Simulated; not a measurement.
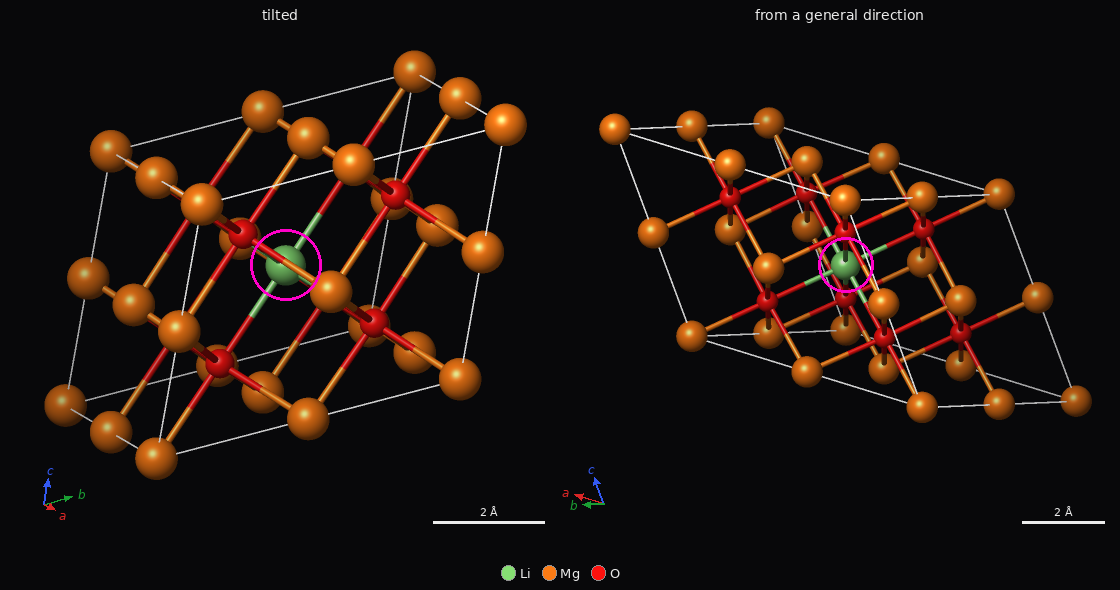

A ball-and-stick rendering, viewed slightly off an axis and from a general direction. The parallelepiped is the supercell. The host is MgO, in a cell of 16 sites, and the cell carries a charge of -1. A ring marks the defect's site.

### Describe the defect.

Lithium on a magnesium site (a substitutional impurity). It is bonded to six O in an octahedral arrangement at about 2.1 Å.

The atoms were relaxed in the host's cell with DFT HSE06, scalar-relativistic, plane waves, PAW.

Cost: the HSE06 relaxation behind this (16 atoms in its input) took 92 s of wall time on 8 threads of Intel Xeon at 2.1 GHz (Emerald Rapids), with a peak memory of 1.7 GiB. The machine was shared, and the program was a development build.
